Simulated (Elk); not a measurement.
Single-point calculation, with input and output: RbGdS2 (part 2 of 2)

The same run, continued: RbGdS2 (R-3m, 4 atoms in the cell); DFT, LDA (Perdew-Wang), all-electron APW+lo, Dirac cores, scalar-relativistic bands, spin-polarised (Elk 11.2.3 (patched build)); R·Gmax 7.5, 7×7×7 k-mesh, collinear spins. The structure derives from an entry of the Crystallography Open Database. It belongs to a series of runs on one base structure; here: magnetic structure factors without spin-orbit coupling, Elk.

Geometry of the input (Å; fractional positions):
```
2.0550  1.1865  7.6333
-2.0550  1.1865  7.6333
0.0000  -2.3729  7.6333
Rb 0.0000  0.0000  0.0000
Gd 0.5000  0.5000  0.5000
S  0.2320  0.2320  0.2320
S  0.7680  0.7680  0.7680
```

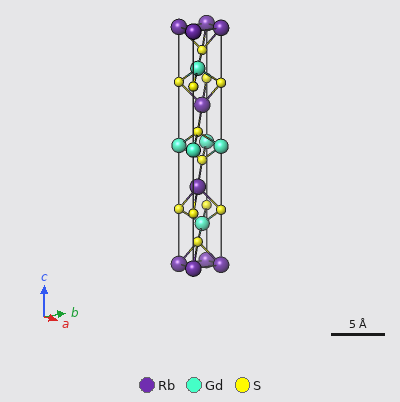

Fig. 1: The structure (ball-and-stick view of the cell 3 times as large as that of the calculation, set on its symmetry axes, seen slightly off an axis). An atom can appear more than once, as a periodic image.

## INFO.OUT, continued
```
Charges :
 core                        :    94.00000000
 valence                     :    39.00000000
 interstitial                :    7.069347708
 muffin-tins (core leakage)
  species : 1 (Rb)
   atom 1                    :    35.31739008     (  0.1284778450E-03)
  species : 2 (Gd)
   atom 1                    :    61.84909787     (  0.1537099715E-04)
  species : 3 (S)
   atom 1                    :    14.38208217     (  0.9860061231E-04)
   atom 2                    :    14.38208217     (  0.9860061231E-04)
 total in muffin-tins        :    125.9306523
 total calculated charge     :    132.9986710
 total charge                :    133.0000000
 error                       :   0.1328986708E-02

Moments :
 interstitial                :   0.8537187151E-01
 muffin-tins
  species : 1 (Rb)
   atom 1                    :   0.4892223555E-03
  species : 2 (Gd)
   atom 1                    :    6.915250094
  species : 3 (S)
   atom 1                    :  -0.9786799822E-03
   atom 2                    :  -0.9786799822E-03
 total in muffin-tins        :    6.913781956
 total moment                :    6.999153828

RMS change in Kohn-Sham potential (target) :   0.7087540361E-07 (  0.1000000000E-05)
Absolute change in total energy (target)   :   0.3359426046E-05 (  0.1000000000E-04)

Convergence targets achieved

┌──────────────────┐
│ Loop number : 19 │
└──────────────────┘

Energies :
 Fermi                       :     0.15055324348535
 sum of occupied eigenvalues :     -9136.0260279692
 electron kinetic            :      16150.099056476
 core electron kinetic       :      15871.572855255
 Coulomb                     :     -30808.385406945
 Coulomb potential           :     -24770.455655714
 nuclear-nuclear             :     -1250.4243128902
 electron-nuclear            :     -34364.819029720
 Hartree                     :      4806.8579356648
 Madelung                    :     -18423.157579088
 xc potential                :     -515.03841223942
 xc effective B-field        :    -0.63101607476046
 external B-field            :      0.0000000000000
 exchange                    :     -376.71273360556
 correlation                 :     -12.222088345279
 electron entropic           :    -0.29230489058666E-04
 total energy                :     -15047.221201651
 (external B-field energy excluded from total)

Charges :
 core                        :    94.00000000
 valence                     :    39.00000000
 interstitial                :    7.069347698
 muffin-tins (core leakage)
  species : 1 (Rb)
   atom 1                    :    35.31739005     (  0.1284778462E-03)
  species : 2 (Gd)
   atom 1                    :    61.84909801     (  0.1537099807E-04)
  species : 3 (S)
   atom 1                    :    14.38208212     (  0.9860061281E-04)
   atom 2                    :    14.38208212     (  0.9860061281E-04)
 total in muffin-tins        :    125.9306523
 total calculated charge     :    132.9986710
 total charge                :    133.0000000
 error                       :   0.1328986749E-02

Moments :
 interstitial                :   0.8537309731E-01
 muffin-tins
  species : 1 (Rb)
   atom 1                    :   0.4892465476E-03
  species : 2 (Gd)
   atom 1                    :    6.915250314
  species : 3 (S)
   atom 1                    :  -0.9794230129E-03
   atom 2                    :  -0.9794230129E-03
 total in muffin-tins        :    6.913780715
 total moment                :    6.999153812

┌──────────────────────────────┐
│ Self-consistent loop stopped │
└──────────────────────────────┘

Warning : core states of species 1 leak from the muffin-tin :   0.1284778462E-03

Wrote STATE.OUT
```

## File SYMCRYS.OUT
```
(translation vectors and rotation matrices are in lattice coordinates)

  12 : nsymcrys

Crystal symmetry :    1
 spatial translation :
   0.000000000       0.000000000       0.000000000
 spatial rotation :
   1   0   0
   0   1   0
   0   0   1
 global spin rotation :
   1   0   0
   0   1   0
   0   0   1

Crystal symmetry :    2
 spatial translation :
   0.000000000       0.000000000       0.000000000
 spatial rotation :
  -1   0   0
   0  -1   0
   0   0  -1
 global spin rotation :
   1   0   0
   0   1   0
   0   0   1

Crystal symmetry :    3
 spatial translation :
   0.000000000       0.000000000       0.000000000
 spatial rotation :
   0  -1   0
  -1   0   0
   0   0  -1
 global spin rotation :
   1   0   0
   0   1   0
   0   0   1

Crystal symmetry :    4
 spatial translation :
   0.000000000       0.000000000       0.000000000
 spatial rotation :
   0  -1   0
   0   0  -1
  -1   0   0
 global spin rotation :
   1   0   0
   0   1   0
   0   0   1

Crystal symmetry :    5
 spatial translation :
   0.000000000       0.000000000       0.000000000
 spatial rotation :
   0   0  -1
  -1   0   0
   0  -1   0
 global spin rotation :
   1   0   0
   0   1   0
   0   0   1

Crystal symmetry :    6
 spatial translation :
   0.000000000       0.000000000       0.000000000
 spatial rotation :
   0   0  -1
   0  -1   0
  -1   0   0
 global spin rotation :
   1   0   0
   0   1   0
   0   0   1

Crystal symmetry :    7
 spatial translation :
   0.000000000       0.000000000       0.000000000
 spatial rotation :
   0   0   1
   0   1   0
   1   0   0
 global spin rotation :
   1   0   0
   0   1   0
   0   0   1

Crystal symmetry :    8
 spatial translation :
   0.000000000       0.000000000       0.000000000
 spatial rotation :
   0   0   1
   1   0   0
   0   1   0
 global spin rotation :
   1   0   0
   0   1   0
   0   0   1

Crystal symmetry :    9
 spatial translation :
   0.000000000       0.000000000       0.000000000
 spatial rotation :
   0   1   0
   0   0   1
   1   0   0
 global spin rotation :
   1   0   0
   0   1   0
   0   0   1

Crystal symmetry :   10
 spatial translation :
   0.000000000       0.000000000       0.000000000
 spatial rotation :
   0   1   0
   1   0   0
   0   0   1
 global spin rotation :
   1   0   0
   0   1   0
   0   0   1

Crystal symmetry :   11
 spatial translation :
   0.000000000       0.000000000       0.000000000
 spatial rotation :
   1   0   0
   0   0   1
   0   1   0
 global spin rotation :
   1   0   0
   0   1   0
   0   0   1

Crystal symmetry :   12
 spatial translation :
   0.000000000       0.000000000       0.000000000
 spatial rotation :
  -1   0   0
   0   0  -1
   0  -1   0
 global spin rotation :
   1   0   0
   0   1   0
   0   0   1
```

## File LINENGY.OUT
```
Species : 1 (Rb), atom : 1
 APW functions :
  l = 0, energy derivative = 0 :   0.1500000000
  l = 1, energy derivative = 0 :   0.1500000000
  l = 2, energy derivative = 0 :   0.1500000000
  l = 3, energy derivative = 0 :   0.1500000000
  l = 4, energy derivative = 0 :   0.1500000000
  l = 5, energy derivative = 0 :   0.1500000000
  l = 6, energy derivative = 0 :   0.1500000000
  l = 7, energy derivative = 0 :   0.1500000000
  l = 8, energy derivative = 0 :   0.1500000000
  l = 9, energy derivative = 0 :   0.1500000000
 local-orbital functions :
  l.o. = 1, l = 0, energy derivative = 0 :   0.1500000000
  l.o. = 1, l = 0, energy derivative = 1 :   0.1500000000
  l.o. = 2, l = 1, energy derivative = 0 :   0.1500000000
  l.o. = 2, l = 1, energy derivative = 1 :   0.1500000000
  l.o. = 3, l = 0, energy derivative = 0 :   0.1500000000
  l.o. = 3, l = 0, energy derivative = 0 :  -0.7988506383
  l.o. = 4, l = 1, energy derivative = 0 :   0.1500000000
  l.o. = 4, l = 1, energy derivative = 0 :  -0.1647044100
  l.o. = 5, l = 2, energy derivative = 0 :   0.3000000000
  l.o. = 5, l = 2, energy derivative = 1 :   0.3000000000

Species : 2 (Gd), atom : 1
 APW functions :
  l = 0, energy derivative = 0 :   0.1500000000
  l = 1, energy derivative = 0 :   0.1500000000
  l = 2, energy derivative = 0 :   0.1500000000
  l = 3, energy derivative = 0 :   0.1500000000
  l = 4, energy derivative = 0 :   0.1500000000
  l = 5, energy derivative = 0 :   0.1500000000
  l = 6, energy derivative = 0 :   0.1500000000
  l = 7, energy derivative = 0 :   0.1500000000
  l = 8, energy derivative = 0 :   0.1500000000
  l = 9, energy derivative = 0 :   0.1500000000
 local-orbital functions :
  l.o. = 1, l = 0, energy derivative = 0 :   0.1500000000
  l.o. = 1, l = 0, energy derivative = 1 :   0.1500000000
  l.o. = 2, l = 1, energy derivative = 0 :   0.1500000000
  l.o. = 2, l = 1, energy derivative = 1 :   0.1500000000
  l.o. = 3, l = 2, energy derivative = 0 :   0.1500000000
  l.o. = 3, l = 2, energy derivative = 1 :   0.1500000000
  l.o. = 4, l = 3, energy derivative = 0 :   0.1500000000
  l.o. = 4, l = 3, energy derivative = 1 :   0.1500000000
  l.o. = 5, l = 3, energy derivative = 0 :   0.1500000000
  l.o. = 5, l = 3, energy derivative = 0 :   0.9806092923E-01
  l.o. = 6, l = 0, energy derivative = 0 :   0.1500000000
  l.o. = 6, l = 0, energy derivative = 0 :   -1.421974561
  l.o. = 7, l = 1, energy derivative = 0 :   0.1500000000
  l.o. = 7, l = 1, energy derivative = 0 :  -0.5894515416
  l.o. = 8, l = 3, energy derivative = 0 :   0.1500000000
  l.o. = 8, l = 3, energy derivative = 1 :   0.1500000000
  l.o. = 8, l = 3, energy derivative = 2 :   0.1500000000

Species : 3 (S), atom : 1
 APW functions :
  l = 0, energy derivative = 0 :   0.1500000000
  l = 1, energy derivative = 0 :   0.1500000000
  l = 2, energy derivative = 0 :   0.1500000000
  l = 3, energy derivative = 0 :   0.1500000000
  l = 4, energy derivative = 0 :   0.1500000000
  l = 5, energy derivative = 0 :   0.1500000000
  l = 6, energy derivative = 0 :   0.1500000000
  l = 7, energy derivative = 0 :   0.1500000000
  l = 8, energy derivative = 0 :   0.1500000000
  l = 9, energy derivative = 0 :   0.1500000000
 local-orbital functions :
  l.o. = 1, l = 0, energy derivative = 0 :   0.1500000000
  l.o. = 1, l = 0, energy derivative = 1 :   0.1500000000
  l.o. = 2, l = 1, energy derivative = 0 :   0.1500000000
  l.o. = 2, l = 1, energy derivative = 1 :   0.1500000000
  l.o. = 3, l = 0, energy derivative = 0 :   0.1500000000
  l.o. = 3, l = 0, energy derivative = 0 :  -0.4383204778E-01
  l.o. = 4, l = 2, energy derivative = 0 :   0.3000000000
  l.o. = 4, l = 2, energy derivative = 1 :   0.3000000000
  l.o. = 5, l = 2, energy derivative = 0 :   0.3000000000
  l.o. = 5, l = 2, energy derivative = 1 :   0.3000000000
  l.o. = 5, l = 2, energy derivative = 2 :   0.3000000000

Species : 3 (S), atom : 2
 APW functions :
  l = 0, energy derivative = 0 :   0.1500000000
  l = 1, energy derivative = 0 :   0.1500000000
  l = 2, energy derivative = 0 :   0.1500000000
  l = 3, energy derivative = 0 :   0.1500000000
  l = 4, energy derivative = 0 :   0.1500000000
  l = 5, energy derivative = 0 :   0.1500000000
  l = 6, energy derivative = 0 :   0.1500000000
  l = 7, energy derivative = 0 :   0.1500000000
  l = 8, energy derivative = 0 :   0.1500000000
  l = 9, energy derivative = 0 :   0.1500000000
 local-orbital functions :
  l.o. = 1, l = 0, energy derivative = 0 :   0.1500000000
  l.o. = 1, l = 0, energy derivative = 1 :   0.1500000000
  l.o. = 2, l = 1, energy derivative = 0 :   0.1500000000
  l.o. = 2, l = 1, energy derivative = 1 :   0.1500000000
  l.o. = 3, l = 0, energy derivative = 0 :   0.1500000000
  l.o. = 3, l = 0, energy derivative = 0 :  -0.4383204778E-01
  l.o. = 4, l = 2, energy derivative = 0 :   0.3000000000
  l.o. = 4, l = 2, energy derivative = 1 :   0.3000000000
  l.o. = 5, l = 2, energy derivative = 0 :   0.3000000000
  l.o. = 5, l = 2, energy derivative = 1 :   0.3000000000
  l.o. = 5, l = 2, energy derivative = 2 :   0.3000000000
```

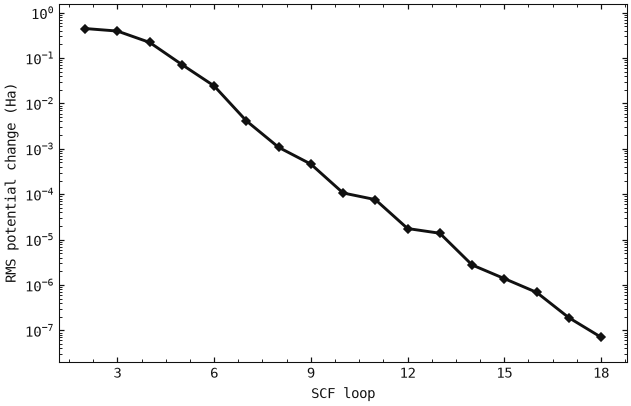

Fig. 2: Convergence of the self-consistent field: RMS potential change against the SCF loop. The residual falls at every step.

## Results in brief

```csv
quantity,value
outcome,converged
space group (tolerance 0.01 Å),R-3m (166)
total energy,−15047.221202 hartree
Fermi energy,0.150553 hartree
wall time,4.5 min (CPU time 8.4 min)
peak memory,0.25 GiB
```

## Notes

The electronic state found may not be the lowest one. Warnings of the run: core states of species 1 leak from the muffin-tin.

Hardware: 2 threads of Arm Neoverse N1. The host was shared with other jobs.
